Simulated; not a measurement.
LiRhF6 (space group R-3, No. 148): the input geometry of an electronic-structure calculation (not necessarily at equilibrium).

```yaml
crystal:
  lattice:
    - [5.02018, 0.00000, 0.00000]
    - [-2.51009, 4.34760, 0.00000]
    - [0.00000, 0.00000, 13.55880]
  atoms:
    - { symbol: Li, position: [0.33333, 0.66667, 0.16667] }
    - { symbol: Rh, position: [0.00000, 0.00000, 0.00000] }
    - { symbol: F, position: [0.28440, 0.31470, 0.07950] }
    - { symbol: F, position: [0.03030, 0.71560, 0.07950] }
    - { symbol: F, position: [0.68530, 0.96970, 0.07950] }
    - { symbol: F, position: [0.38227, 0.01863, 0.25383] }
    - { symbol: F, position: [0.63637, 0.61773, 0.25383] }
    - { symbol: F, position: [0.98137, 0.36363, 0.25383] }
    - { symbol: Li, position: [0.00000, 0.00000, 0.50000] }
    - { symbol: Rh, position: [0.66667, 0.33333, 0.33333] }
    - { symbol: F, position: [0.95107, 0.64803, 0.41283] }
    - { symbol: F, position: [0.69697, 0.04893, 0.41283] }
    - { symbol: F, position: [0.35197, 0.30303, 0.41283] }
    - { symbol: F, position: [0.04893, 0.35197, 0.58717] }
    - { symbol: F, position: [0.30303, 0.95107, 0.58717] }
    - { symbol: F, position: [0.64803, 0.69697, 0.58717] }
    - { symbol: Li, position: [0.66667, 0.33333, 0.83333] }
    - { symbol: Rh, position: [0.33333, 0.66667, 0.66667] }
    - { symbol: F, position: [0.61773, 0.98137, 0.74617] }
    - { symbol: F, position: [0.36363, 0.38227, 0.74617] }
    - { symbol: F, position: [0.01863, 0.63637, 0.74617] }
    - { symbol: F, position: [0.71560, 0.68530, 0.92050] }
    - { symbol: F, position: [0.96970, 0.28440, 0.92050] }
    - { symbol: F, position: [0.31470, 0.03030, 0.92050] }
```

Analyse the octahedral framework, with x, y, z the pseudocubic axes in the order of the Glazer symbol.

Li and Rh at the centres, F at the shared corners, nothing in the cavities: a perovskite-type framework of corner-sharing octahedra with the large cavities empty (ReO3 type).

About x: out of phase, 13.7°; about y: out of phase, 13.7°; about z: out of phase, 13.7°. Glazer symbol a-a-a- (angles are the components of the best-fitting rigid rotation, averaged over the octahedra).

Li–F–Rh angles along x: 141.6°; along y: 141.6°; along z: 141.6°.

Li and Rh are ordered in the rock-salt pattern: every octahedron is linked to six of the other kind.

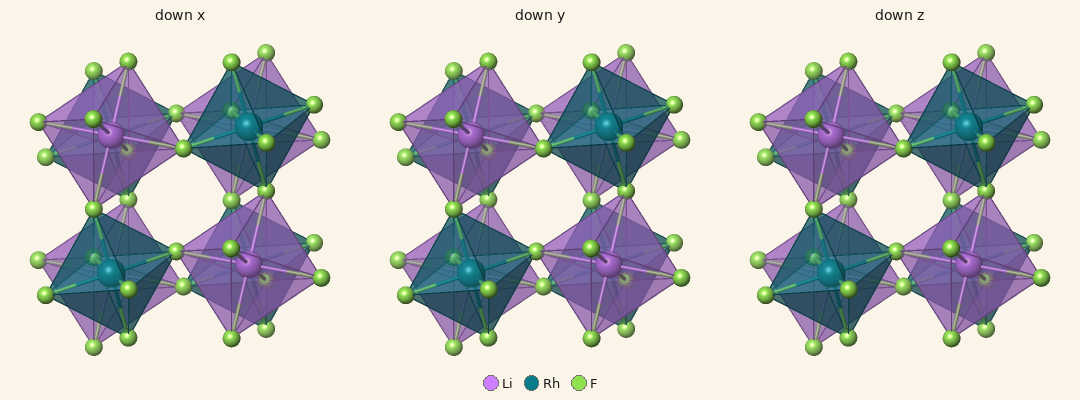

Blocks of 2 × 2 × 2 octahedra, seen down the three pseudocubic axes x, y and z (centre-to-centre directions).

The run behind this (8 atoms in its input) needed 5.9 s on 2 threads (processor not recorded). The program was a development build.
